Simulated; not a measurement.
**CdNi3N: a trial structure relaxed**

Where does CdNi3N go from the start given, structure reported for this formula (Pm-3m, No. 221)?

Computed with an electronic-structure code (DFT PBE, scalar-relativistic, plane waves, PAW, unless a step's input says otherwise).

### Step 1. The starting structure

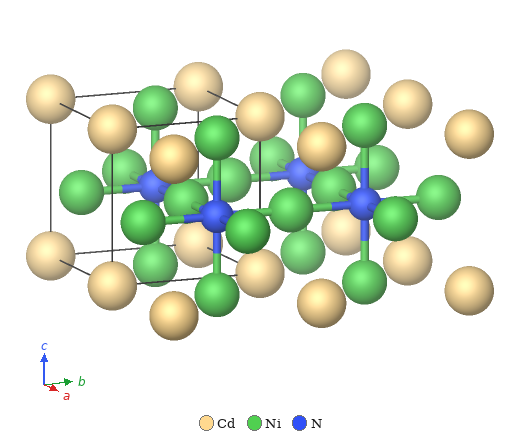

The starting structure, seen slightly off an axis (cadmium orange, nickel green, nitrogen blue). 2×2×1 cells are drawn. Atoms on the faces are drawn again on the opposite ones.

Structure file:

```xyz
5
Lattice="3.8483 0.0000 0.0000 0.0000 3.8483 0.0000 0.0000 0.0000 3.8483" Properties=species:S:1:pos:R:3 pbc="T T T"
Cd    0.0000    0.0000    0.0000
Ni    0.0000    1.9242    1.9242
Ni    1.9242    0.0000    1.9242
Ni    1.9242    1.9242    0.0000
N     1.9242    1.9242    1.9242
```

### Step 2. A first look at the start

Input file input.yaml:

```yaml
crystal:
  lattice:
    - [3.8483, 0.0, 0.0]
    - [0.0, 3.8483, 0.0]
    - [0.0, 0.0, 3.8483]
  atoms:
    - { symbol: Cd, position: [0.0, 0.0, 0.0] }
    - { symbol: Ni, position: [0.0, 0.5, 0.5], spin: 2.0 }
    - { symbol: Ni, position: [0.5, 0.0, 0.5], spin: 2.0 }
    - { symbol: Ni, position: [0.5, 0.5, 0.0], spin: 2.0 }
    - { symbol: "N", position: [0.5, 0.5, 0.5] }
basis:
  ecutwfc: 420
kpoints:
  mp_grid: { grid: [6, 6, 6] }
hamiltonian:
  xc: pbe
scf:
  occupations: { method: gaussian, width: 0.1 }
  lower_state_search: "off"
output:
  forces: true
  stress: true
  eigenvalues: true
  populations: true
magnetization:
  spin_polarized: true
```

Launch:

```
dft run input.yaml --threads 1 --pin off --max-ram 2560MiB --backend cpu --events-out ev --progress --plain --runs-dir out
```

Standard output, cut to the lines that bear on the results:

```text
Warning: RAYON_NUM_THREADS=1 ignored (pool sized by the plan → 1); use --threads N
[...]
Pseudopotentials: kind: paw
Pseudopotential: Cd, paw, valence charge 20, recommended cutoff 420 eV (normal), Cd.paw
Pseudopotential: Ni, paw, valence charge 18, recommended cutoff 420 eV (normal), Ni.paw
Pseudopotential: N, paw, valence charge 5, recommended cutoff 420 eV (normal), N.paw
Functional definition: PBE
[...]
Crystal: 5 atoms, lattice volume = 56.991 Å³
Basis set: ecut = 420 eV, 1141 PW (Γ), exchange–correlation on 54×54×54 points (8 copies of the dense FFT grid, shifted against one another)
Bands: 51, of which v1, the nominal top of the filled ones, is band 40 counted from 1 (39 counted from 0)
Symmetry: 48 space group operations
Space group: Pm-3m (ITA 221), of the structure as read, at distance tolerance 3.8e-5 Å
Magnetic group: BNS 221.92 (UNI 1594), of the structure as read, at distance tolerance 3.8e-5 Å
k-points: 20 of 216
[...]
Starting moments: Σ|m| = 6 μB on 3 of 5 sites
[...]
SCF iter   1: F=—  HF=-26157.080040 eV  |F-HF|=—  |Δ(HF+E_count)|=         —  Δρ=1.95e-1 (↑1.01e-1 ↓1.95e-1)  dr2=4.78e0  dr2_m=1.06e1  M=1.579 μB ∫|m|=2.018 μB  β_m=0.30  ethr=3.10e-3  ⟨swp⟩=5.9  Hψ=6613  notcnv=0  defer=17
[...]
spin=Collinear: Kerker preconditioning applied to the charge; magnetization (m = ρ↑ − ρ↓) channel mixes plain (no charge-response kernel on spin).
[...]
WARN: the starting moments were not kept: the SCF closed with an absolute magnetisation of 1.6e-6 μB, where they sum to 6 μB in size (3 sites). That is at most 0.1 of that sum. Measured as dr2_m measures the in/out step, that magnetisation stands 7.5e-13 eV from none, at or under the [...]
SCF converged after 14 iterations
Magnetization: 0.0000 μB (39.5000 up, 39.5000 down)
Absolute magnetization: 0.0000 μB (∫|ρ↑−ρ↓|, with the PAW one-centre terms)
Spin contamination: 0.0000 ħ² per cell (⟨S²⟩ above its minimum at these occupations)
Per-site moments (μB) at R_I (Å): [(2.9150427091942912e-8, 1.122478098241579), (-2.326669307321175e-7, 0.7937118750000001), (-2.326669307473221e-7, 0.7937118750000001), (-2.3266693066877874e-7, 0.7937118750000001), (2.2648235193099178e-7, 0.7937118750000001)]
Free energy (F): -26157.925553 eV
[...]
E sigma→0 (E₀):  -26157.918091 eV
Entropy (-TS):   -0.014925 eV (-2.985 meV/atom)
Fermi energy:    17.396474 eV
[...]
--- Forces (eV/Å), atoms counted from 1 ---
  atom   1  Cd    -0.00000000     0.00000000    -0.00000000
  atom   2  Ni     0.00000000     0.00000000    -0.00000000
  atom   3  Ni     0.00000000    -0.00000000    -0.00000000
  atom   4  Ni     0.00000000     0.00000000     0.00000000
  atom   5  N      0.00000000    -0.00000000    -0.00000000
[...]
--- Stress (GPa, compression-positive) ---
        1.189434       0.000000       0.000000
       -0.000000       1.189434       0.000000
        0.000000       0.000000       1.189434
  P = ⅓ Tr σ = 1.1894 GPa (11.894 kbar)
--- Band table (eV; the first three rows and the last of 40) ---
[...]
--- Löwdin populations: 5 sites ---
  site symbol       q [e]    m [muB]
     0     Cd     19.0732     0.0000
     1     Ni     17.6817    -0.0000
     2     Ni     17.6817    -0.0000
     3     Ni     17.6817    -0.0000
     4      N      5.9007     0.0000
  spilling = 0.012418 (of n_electrons = 79.000000)
```

It took 27 s on 1 thread of Intel Xeon at 2.50GHz (Skylake/Cascade Lake), shared host; peak memory 0.42 GiB.

By site:

| atom | Löwdin electrons |
| --- | --- |
| Cd1 | 19.07 |
| Ni2 | 17.68 |
| Ni3 | 17.68 |
| Ni4 | 17.68 |
| N5 | 5.90 |

The Löwdin counts miss 0.98 of the 79 electrons, which the atomic orbitals do not span, so they are no charges.

The probe gives pressure 1.2 GPa, largest force 0.00 eV/Å, gap on this mesh none (metal). The gap decides the next run's mesh: 10×10×10 points.

### Step 3. Relaxing cell and atoms

Input file input.yaml:

```yaml
crystal:
  lattice:
    - [3.8483, 0.0, 0.0]
    - [0.0, 3.8483, 0.0]
    - [0.0, 0.0, 3.8483]
  atoms:
    - { symbol: Cd, position: [0.0, 0.0, 0.0] }
    - { symbol: Ni, position: [0.0, 0.5, 0.5] }
    - { symbol: Ni, position: [0.5, 0.0, 0.5] }
    - { symbol: Ni, position: [0.5, 0.5, 0.0] }
    - { symbol: "N", position: [0.5, 0.5, 0.5] }
basis:
  ecutwfc: 420
kpoints:
  mp_grid: { grid: [10, 10, 10] }
hamiltonian:
  xc: pbe
scf:
  occupations: { method: gaussian, width: 0.1 }
output:
  forces: true
  stress: true
  eigenvalues: true
relax:
  adjacent_minimum: "off"
  f_tol: 0.01
  max_steps: 80
  cell: { stress_tol: 0.05 }
```

Launch:

```
dft run input.yaml --threads 1 --pin off --max-ram 2560MiB --backend cpu --events-out ev --progress --plain --runs-dir out
```

Standard output:

```text
Warning: RAYON_NUM_THREADS=1 ignored (pool sized by the plan → 1); use --threads N
Engine: dft, x86_64-unknown-linux-gnu
Pseudopotentials: kind: paw
Pseudopotential: Cd, paw, valence charge 20, recommended cutoff 420 eV (normal), Cd.paw
Pseudopotential: Ni, paw, valence charge 18, recommended cutoff 420 eV (normal), Ni.paw
Pseudopotential: N, paw, valence charge 5, recommended cutoff 420 eV (normal), N.paw
Functional definition: PBE
  parameter kappa = 0.804
  parameter beta = 0.06672455060314922
  exchange = pbe_x(kappa = kappa, mu = beta*pi^2/3)
  correlation = pbe_c(beta = beta)
Crystal: 5 atoms, lattice volume = 56.991 Å³
Basis set: ecut = 420 eV, 1141 PW (Γ), exchange–correlation on 54×54×54 points (8 copies of the dense FFT grid, shifted against one another)
Bands: 48, of which v1, the nominal top of the filled ones, is band 40 counted from 1 (39 counted from 0)
Symmetry: 48 space group operations
Space group: Pm-3m (ITA 221), of the structure as read, at distance tolerance 3.8e-5 Å
k-points: 56 of 1000
Non-local potential: Cd, projectors of the file, l = 0: 3, l = 1: 2, l = 2: 2, l = 3: 1
Non-local potential: Ni, projectors of the file, l = 0: 3, l = 1: 2, l = 2: 3, l = 3: 1
Non-local potential: N, projectors of the file, l = 0: 2, l = 1: 2, l = 2: 1
PAW form: soft (Blöchl's): semilocal exchange-correlation on the pseudo side does not see the compensation charge
PAW one-centre angular grid: Cd, 590 points (default); XC on 64 Gauss nodes
PAW one-centre angular grid: Ni, 590 points (default); XC on 64 Gauss nodes
PAW one-centre angular grid: N, 110 points (default); XC on 64 Gauss nodes
Initial density: superposition of atomic densities (neutral atoms: chi_scale 0, normalization atom), corrected by the library's trained network
Initial wavefunctions: pseudopotential atomic-orbital guess
Functional: x = pbe(κ = 0.804, μ = 0.2195149727645171), c = pbe(β = 0.06672455060314922)
SCF iter   1: F=—  HF=-26157.919541 eV  |F-HF|=—  |Δ(HF+E_count)|=         —  Δρ=5.21e-3  dr2=1.27e-2  ethr=1.77e-3  ⟨swp⟩=5.9  Hψ=8603  notcnv=0  defer=30
preconditioner: auto → Kerker (q_TF=auto, 2.881 Å⁻¹)  [metal: Δε(μ)=0.046 eV  Ē_g=9.966 eV  σ=0.100 eV  W_gap=0.25  n_scr=26 (ndim 8)  ℏωp=33.7 eV  f_vac=0.000  D(μ)=2.55/eV (n_scr^D=26)]
SCF iter   2: F=—  HF=-26157.918129 eV  |F-HF|=—  |Δ(HF+E_count)|=   1.41e-3  Δρ=2.66e-3  dr2=4.34e-3  ethr=1.61e-5  ⟨swp⟩=2.1  Hψ=5049  notcnv=0  defer=32
SCF iter   3: F=—  HF=-26157.917306 eV  |F-HF|=—  |Δ(HF+E_count)|=   8.23e-4  Δρ=7.90e-4  dr2=2.90e-4  ethr=5.49e-6  ⟨swp⟩=2.0  Hψ=3326  notcnv=0  defer=32
SCF iter   4: F=—  HF=-26157.917236 eV  |F-HF|=—  |Δ(HF+E_count)|=   7.05e-5  Δρ=2.86e-4  dr2=5.97e-5  ethr=3.67e-7  ⟨swp⟩=2.0  Hψ=3352  notcnv=0  defer=32
SCF iter   5: F=—  HF=-26157.917323 eV  |F-HF|=—  |Δ(HF+E_count)|=   8.75e-5  Δρ=9.96e-5  dr2=7.03e-6  ethr=7.56e-8  ⟨swp⟩=1.9  Hψ=3021  notcnv=0  defer=32
SCF iter   6: F=—  HF=-26157.917322 eV  |F-HF|=—  |Δ(HF+E_count)|=   1.27e-6  Δρ=2.20e-5  dr2=3.94e-7  ethr=8.90e-9  ⟨swp⟩=2.0  Hψ=3161  notcnv=0  defer=32
SCF iter   7: F=-26157.917322 eV  HF=-26157.917322 eV  |F-HF|=1.82e-8  |Δ(HF+E_count)|=   5.50e-8  Δρ=9.83e-6  dr2=3.54e-8  ethr=1.27e-10  ⟨swp⟩=8.4  Hψ=11490  notcnv=0
SCF 1 converged in 7 iterations: F = -26157.917322 eV  dr2 = 3.54e-8
relax step   1: F+E_penalty+E_count = -26157.91732193 eV  Δ(F+E_penalty+E_count) = +0.000e0 eV  max|allowed force component| = 2.268e-28 eV/Å  Δτ_max = 0.0000 Å  P = +1.190 GPa  Ω = 56.991 Å³  (7 SCF iters, dr2 threshold 1.00e-7 eV, accepted)
Crystal: 5 atoms, lattice volume = 57.208 Å³
Initial density: handed on by an earlier stage of this run
Initial wavefunctions: those handed on with the density
iter 1 solved again at ethr=9.81e-8 eV; its pass at ethr=3.10e-3 eV (dr2=7.75e-5 eV) is discarded
SCF iter   1: F=—  HF=-26157.918035 eV  |F-HF|=—  |Δ(HF+E_count)|=         —  Δρ=3.97e-4  dr2=7.25e-5  ethr=9.81e-8  ⟨swp⟩=2.0  Hψ=11009  notcnv=0
preconditioner: auto → Kerker (q_TF=auto, 2.879 Å⁻¹)  [metal: Δε(μ)=0.039 eV  Ē_g=9.934 eV  σ=0.100 eV  W_gap=0.22  n_scr=26 (ndim 8)  ℏωp=33.7 eV  f_vac=0.000  D(μ)=2.84/eV (n_scr^D=26)]
SCF iter   2: F=—  HF=-26157.918116 eV  |F-HF|=—  |Δ(HF+E_count)|=   8.17e-5  Δρ=1.94e-4  dr2=2.30e-5  ethr=9.18e-8  ⟨swp⟩=1.0  Hψ=2688  notcnv=0
SCF iter   3: F=—  HF=-26157.918111 eV  |F-HF|=—  |Δ(HF+E_count)|=   5.89e-6  Δρ=4.03e-5  dr2=1.88e-6  ethr=2.91e-8  ⟨swp⟩=2.0  Hψ=3226  notcnv=0
iter 4 did not close the SCF: its close was put off for the readings that it lacked (scf_convergence_deferred on its scf_iter line)
SCF iter   4: F=-26157.918110 eV  HF=-26157.918110 eV  |F-HF|=1.33e-7  |Δ(HF+E_count)|=   4.81e-7  Δρ=1.83e-5  dr2=1.72e-7  ethr=2.38e-9  ⟨swp⟩=2.0  Hψ=3200  notcnv=0
iter 5 did not close the SCF: its close was put off for the readings that it lacked (scf_convergence_deferred on its scf_iter line)
SCF iter   5: F=-26157.918110 eV  HF=-26157.918110 eV  |F-HF|=2.15e-8  |Δ(HF+E_count)|=   5.67e-8  Δρ=6.21e-6  dr2=1.86e-8  ethr=2.17e-10  ⟨swp⟩=2.9  Hψ=4958  notcnv=0
SCF iter   6: F=-26157.918110 eV  HF=-26157.918110 eV  |F-HF|=1.89e-9  |Δ(HF+E_count)|=   3.72e-9  Δρ=2.91e-6  dr2=2.82e-9  ethr=2.36e-11  ⟨swp⟩=2.0  Hψ=7869  notcnv=0
SCF 2 converged in 6 iterations: F = -26157.918110 eV  dr2 = 2.82e-9
relax step   2: F+E_penalty+E_count = -26157.91811003 eV  Δ(F+E_penalty+E_count) = -7.881e-4 eV  max|allowed force component| = 3.368e-29 eV/Å  Δτ_max = 0.0000 Å  P = +0.476 GPa  Ω = 57.208 Å³  energy of the carried Pulay correction = -3.365e-4 eV  (6 SCF iters, dr2 threshold 5.00e-7 eV, accepted)
Crystal: 5 atoms, lattice volume = 57.353 Å³
iter 1 solved again at ethr=4.34e-8 eV; its pass at ethr=3.10e-3 eV (dr2=3.43e-5 eV) is discarded
SCF iter   1: F=—  HF=-26157.918015 eV  |F-HF|=—  |Δ(HF+E_count)|=         —  Δρ=2.65e-4  dr2=3.21e-5  ethr=4.34e-8  ⟨swp⟩=2.0  Hψ=10778  notcnv=0
preconditioner: auto → Kerker (q_TF=auto, 2.878 Å⁻¹)  [metal: Δε(μ)=0.039 eV  Ē_g=9.913 eV  σ=0.100 eV  W_gap=0.21  n_scr=26 (ndim 8)  ℏωp=33.6 eV  f_vac=0.000  D(μ)=2.86/eV (n_scr^D=26)]
SCF iter   2: F=—  HF=-26157.918106 eV  |F-HF|=—  |Δ(HF+E_count)|=   9.11e-5  Δρ=1.29e-4  dr2=9.93e-6  ethr=4.06e-8  ⟨swp⟩=1.0  Hψ=2688  notcnv=0
SCF iter   3: F=—  HF=-26157.918103 eV  |F-HF|=—  |Δ(HF+E_count)|=   2.51e-6  Δρ=2.66e-5  dr2=7.97e-7  ethr=1.26e-8  ⟨swp⟩=2.1  Hψ=3359  notcnv=0
iter 4 did not close the SCF: its close was put off for the readings that it lacked (scf_convergence_deferred on its scf_iter line)
SCF iter   4: F=-26157.918103 eV  HF=-26157.918103 eV  |F-HF|=6.12e-8  |Δ(HF+E_count)|=   2.02e-7  Δρ=1.20e-5  dr2=7.66e-8  ethr=1.01e-9  ⟨swp⟩=2.0  Hψ=3120  notcnv=0
iter 5 did not close the SCF: its close was put off for the readings that it lacked (scf_convergence_deferred on its scf_iter line)
SCF iter   5: F=-26157.918103 eV  HF=-26157.918103 eV  |F-HF|=1.04e-8  |Δ(HF+E_count)|=   2.55e-8  Δρ=4.36e-6  dr2=9.05e-9  ethr=9.70e-11  ⟨swp⟩=2.9  Hψ=5022  notcnv=0
SCF iter   6: F=-26157.918103 eV  HF=-26157.918103 eV  |F-HF|=6.26e-10  |Δ(HF+E_count)|=   1.79e-9  Δρ=1.81e-6  dr2=1.09e-9  ethr=1.15e-11  ⟨swp⟩=1.9  Hψ=7131  notcnv=0
SCF 3 converged in 6 iterations: F = -26157.918103 eV  dr2 = 1.09e-9
relax step   3: F+E_penalty+E_count = -26157.91810288 eV  Δ(F+E_penalty+E_count) = +7.149e-6 eV  max|allowed force component| = 7.803e-30 eV/Å  Δτ_max = 0.0000 Å  P = +0.006 GPa  Ω = 57.353 Å³  energy of the carried Pulay correction = -5.615e-4 eV  (6 SCF iters, dr2 threshold 5.00e-7 eV, accepted)
Initial wavefunctions: pseudopotential atomic-orbital guess (no wavefunctions were taken with the density)
iter 1 solved again at ethr=3.21e-8 eV; its pass at ethr=3.10e-3 eV (dr2=2.54e-5 eV) is discarded
SCF iter   1: F=—  HF=-26157.918235 eV  |F-HF|=—  |Δ(HF+E_count)|=         —  Δρ=3.97e-4  dr2=1.90e-6  ethr=3.21e-8  ⟨swp⟩=3.1  Hψ=16518  notcnv=0
preconditioner: auto → Kerker (q_TF=auto, 2.878 Å⁻¹)  [metal: Δε(μ)=0.038 eV  Ē_g=9.912 eV  σ=0.100 eV  W_gap=0.21  n_scr=26 (ndim 8)  ℏωp=33.6 eV  f_vac=0.000  D(μ)=2.86/eV (n_scr^D=26)]
SCF iter   2: F=—  HF=-26157.918557 eV  |F-HF|=—  |Δ(HF+E_count)|=   3.22e-4  Δρ=2.02e-4  dr2=5.11e-7  ethr=2.41e-9  ⟨swp⟩=2.0  Hψ=3750  notcnv=0
SCF iter   3: F=—  HF=-26157.918633 eV  |F-HF|=—  |Δ(HF+E_count)|=   7.62e-5  Δρ=3.83e-6  dr2=3.70e-9  ethr=6.46e-10  ⟨swp⟩=1.0  Hψ=2691  notcnv=0
SCF iter   4: F=—  HF=-26157.918633 eV  |F-HF|=—  |Δ(HF+E_count)|=   3.72e-9  Δρ=1.40e-6  dr2=7.02e-10  ethr=4.68e-12  ⟨swp⟩=2.0  Hψ=4902  notcnv=0
SCF iter   5: F=—  HF=-26157.918633 eV  |F-HF|=—  |Δ(HF+E_count)|=  3.09e-10  Δρ=7.33e-7  dr2=1.80e-10  ethr=1.00e-12  ⟨swp⟩=2.0  Hψ=3882  notcnv=0
SCF iter   6: F=-26157.918633 eV  HF=-26157.918633 eV  |F-HF|=3.64e-12  |Δ(HF+E_count)|=  2.55e-11  Δρ=8.60e-8  dr2=5.86e-12  ethr=1.00e-12  ⟨swp⟩=4.1  Hψ=9587  notcnv=0
SCF 4 converged in 6 iterations: F = -26157.918633 eV  dr2 = 5.86e-12
relax step   4: F+E_penalty+E_count = -26157.91863349 eV  Δ(F+E_penalty+E_count) = -5.306e-4 eV  max|allowed force component| = 1.231e-29 eV/Å  Δτ_max = 0.0000 Å  P = +0.014 GPa  Ω = 57.353 Å³  stress off target by 1.40e-2 GPa  SCF on the basis re-selected at this cell (its energy is not comparable with the rows above)  (6 SCF iters)
basis re-selected at this cell: Δ(F+E_penalty+E_count) = -5.306e-4 eV, ΔP = +0.008 GPa vs the last step (what re-selecting the basis moved, of the pressure what is left beyond the Pulay correction that the steps carried, after the strain that the cell walked since its last selection, with what the two solves' SCF thresholds leave and, on support functions, any second-order correction that the steps lacked; it is no measure of the basis error at this ecutwfc). This SCF's stress stands 1.40e-2 GPa from its target on what of the cell is left free (relax.cell.stress_tol is 5.00e-2 GPa) and its largest allowed force component is 1.23e-29 eV/Å (relax.f_tol is 1.00e-2 eV/Å): within both
SCF converged after 6 iterations
Free energy (F): -26157.918633 eV
Harris-Foulkes:  -26157.918633 eV  (|F-HF|=3.64e-12)
Internal energy: -26157.904321 eV  (E = F + TS)
E sigma→0 (E₀):  -26157.911477 eV
Entropy (-TS):   -0.014313 eV (-2.863 meV/atom)
Fermi energy:    17.252496 eV
--- Per-component energies (eV) ---
  E_band       = -1196.906420
  E_kinetic    = 1485.684344
  E_local      = -13664.421499  (includes V_loc(G=0)·N_el)
  E_nonlocal   = 2000.789805
  E_hartree    = 5881.439130
  E_xc         = -490.692543
  E_vxc        = -625.591530  (∫ρ·V_xc dr)
  E_paw        = -9111.175284  (= ΣΔE_a)
  E_vpaw       = -2156.247659  (= ΣTr[D̂ρ^β])
  E_aug_tail   = 0.001675  (compensation charges beyond the density's cutoff)
  E_ewald      = -12259.529948
  E_smearing   = -0.014313  (= −TS)
  E_closure    = -0.000000  (closes the sum)
  Σ components = -26157.918633   (vs F -26157.918633, Δ=0.00e0)
--- Forces (eV/Å), atoms counted from 1 ---
  atom   1  Cd     0.00000000     0.00000000     0.00000000
  atom   2  Ni    -0.00000000    -0.00000000     0.00000000
  atom   3  Ni     0.00000000     0.00000000    -0.00000000
  atom   4  Ni    -0.00000000     0.00000000    -0.00000000
  atom   5  N     -0.00000000     0.00000000     0.00000000
  max |Σ_I F_I| component: 1.21e-29 eV/Å
--- Stress (GPa, compression-positive) ---
        0.014050       0.000000       0.000000
       -0.000000       0.014050       0.000000
        0.000000       0.000000       0.014050
  P = ⅓ Tr σ = 0.0140 GPa (0.140 kbar)
--- Band table (eV; the first three rows and the last of 56) ---
  k-point 0: bands = ["-85.8032", "-85.7931", "-85.7931", "-85.3481", "-46.6333", "-46.6333", "-46.6333", "-46.4051", "-46.4051", "-46.4051", "-46.0076", "-46.0076", "-46.0076", "-46.0060", "-46.0060", "-46.0060", "0.3932", "8.3015", "8.3015", "8.5746", "8.5746", "8.5746", "9.7920", "12.3440", "12.3440", "12.3440", "14.3580", "14.3580", "14.3580", "15.0225", "15.0225", "15.7943", "15.7943", "16.2492", "16.2492", "16.2492", "16.6525", "16.6525", "16.6525", "16.8870", "18.5331", "21.0986", "21.0986", "21.0986", "23.1381", "23.1381", "28.0449", "28.0449"]
  k-point 1: bands = ["-85.8030", "-85.7933", "-85.7931", "-85.3481", "-46.6332", "-46.6332", "-46.6331", "-46.4049", "-46.4049", "-46.4048", "-46.0082", "-46.0077", "-46.0077", "-46.0061", "-46.0061", "-46.0060", "0.4316", "8.3120", "8.3269", "8.5691", "8.5691", "8.5787", "9.8200", "12.1266", "12.3152", "12.3152", "14.3576", "14.4001", "14.4001", "14.9663", "15.0604", "15.7917", "15.8623", "16.2057", "16.2057", "16.2401", "16.6526", "16.6574", "16.6574", "16.8537", "18.6057", "20.5510", "21.2257", "21.2257", "23.1662", "23.7787", "27.6246", "27.8345"]
  k-point 2: bands = ["-85.8023", "-85.7939", "-85.7931", "-85.3481", "-46.6329", "-46.6329", "-46.6329", "-46.4044", "-46.4044", "-46.4039", "-46.0098", "-46.0080", "-46.0080", "-46.0066", "-46.0066", "-46.0061", "0.5354", "8.3395", "8.3818", "8.5546", "8.5546", "8.5894", "9.8580", "11.7459", "12.2475", "12.2475", "14.3565", "14.4929", "14.4929", "14.7388", "15.1698", "15.7843", "15.8994", "16.1103", "16.1103", "16.2162", "16.6528", "16.6737", "16.6737", "16.7565", "18.7905", "19.7931", "21.5572", "21.5572", "23.2548", "24.9098", "26.7290", "27.3412"]
  k-point 55: bands = ["-85.7964", "-85.7964", "-85.7964", "-85.3482", "-46.6850", "-46.6054", "-46.6054", "-46.4084", "-46.4084", "-46.4084", "-46.0263", "-46.0263", "-46.0263", "-45.9868", "-45.9868", "-45.9868", "1.6922", "8.0628", "8.0628", "8.0628", "8.8510", "8.8510", "10.1867", "10.1867", "10.1867", "12.8052", "15.3486", "15.3486", "15.3486", "15.3586", "15.3586", "15.3586", "15.8278", "15.8278", "15.8278", "16.4156", "16.4156", "16.6946", "16.6946", "16.6946", "18.2589", "18.2589", "18.2589", "20.3010", "25.3528", "25.3528", "25.3528", "26.6781"]
--- Relaxed structure (3 steps of the walk, 3 accepted, 1 SCFs on fresh bases) ---
  F+E_penalty+E_count = -26157.91863349 eV   max|allowed force component| = 1.231e-29 eV/Å   (the final SCF, on the basis selected at the relaxed cell)
  cell:  # Å, volume = 57.3533 Å³
    - [3.856436095203121, -2.409920151765799e-34, 4.814824860968089e-35]
    - [-2.409920151765799e-34, 3.856436095203121, 0.0]
    - [4.814824860968089e-35, 0.0, 3.856436095203121]
  atoms:
    - { symbol: Cd, position: [1.0009250549052799e-35, -7.089885805538101e-36, 1.2511563186266685e-35] }
    - { symbol: Ni, position: [-5.67190864444201e-35, 0.5, 0.5] }
    - { symbol: Ni, position: [0.5, -1.3345667398675235e-35, 0.5] }
    - { symbol: Ni, position: [0.5, 0.5, -2.085260531050771e-36] }
    - { symbol: N, position: [0.5, 0.5, 0.5] }
```

Wall time 2.1 min (1 thread of Intel Xeon at 2.50GHz (Skylake/Cascade Lake), shared host); peak memory 0.45 GiB.

Relaxation path:

| step | E - E(step 1) (eV/cell) | largest force component (eV/Å) | pressure (GPa) | volume (Å³) |
| --- | --- | --- | --- | --- |
| 1 | 0.0000 | 0.0000 | 1.19 | 56.99 |
| 2 | -0.0008 | 0.0000 | 0.48 | 57.21 |
| 3 | -0.0008 | 0.0000 | 0.01 | 57.35 |
| 4 | -0.0013 | 0.0000 | 0.01 | 57.35 |

Step 1 is the start. Step 4 repeats the geometry before it on a plane-wave basis chosen anew for that cell, so its energy need not be comparable with the rows above.

|  | before | after | change |
| --- | --- | --- | --- |
| a (Å) | 3.848 | 3.856 | +0.2 % |
| b (Å) | 3.848 | 3.856 | +0.2 % |
| c (Å) | 3.848 | 3.856 | +0.2 % |
| volume (Å³/atom) | 11.40 | 11.47 | +0.6 % |
| shortest distance (Å) | 1.924 | 1.928 | +0.2 % |
| space group (0.01 Å) | Pm-3m | Pm-3m | same |

The run keeps the 48 symmetry operations of the start, so it could not have lowered the symmetry.

(Continued in part 2 of 2.)
